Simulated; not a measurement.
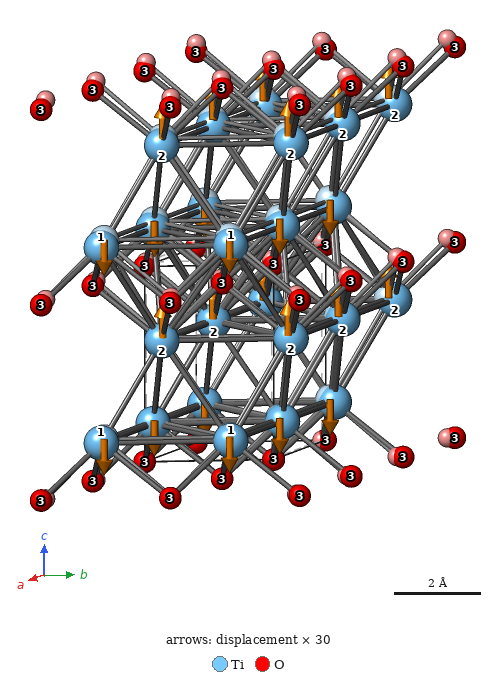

Crystalline Ti₂O (set up in P-3m1), drawn pale, and a changed version of it, drawn solid. The orange arrows show how the atoms are displaced (without the part that the change of the cell carries along), magnified 30 times. The picture is a ball-and-stick view of the cell of the calculation, repeated 3 × 2 × 2 with one cell outlined, seen slightly off an axis.

Level of theory: DFT PBEsol, scalar-relativistic, plane waves, PAW. Set-up: plane-wave cutoff 420 eV; k-point mesh 24 × 24 × 12; occupations gaussian; smearing width 0.1 eV; no spin polarisation.

> Describe the change and its computed effect.

Biaxial strain in the a–b plane, +3.0 %, is applied. The c axis and the atoms are relaxed. The drawn cell changes as follows: a = b 2.953 → 3.042 Å (+3.0 %), c 4.724 → 4.629 Å (−2.0 %); the volume changes by +4.0 %. The largest moves relative to the cell, 0.029 Å, are those of Ti1 and Ti2. Ti1 goes along −c. O stays in place. Among the bonded contacts that change: Ti–Ti 2.953 → 3.042 Å, Ti–Ti 3.011 → 2.953 Å, Ti–Ti 2.817 → 2.858 Å, O–Ti 2.109 → 2.120 Å. The space group stays P-3m1 (No. 164). Energy change: +22.3 meV per atom. Pressure: 0.0 GPa before, −6.5 GPa after. The principal stresses (compression positive) are 0.0 GPa along c and −9.7 GPa across it. Both are metals.

Wall time of the runs with 3 atoms in the input, where recorded: PBEsol single point, 28 s on one thread of Arm Neoverse V2; PBEsol cell relaxation, 2.3 min on one thread of AMD EPYC 7R43 (Zen 3). The times give a sense of scale, and aren't a controlled comparison. The hosts were shared, so the times are rough. The program was a development build.
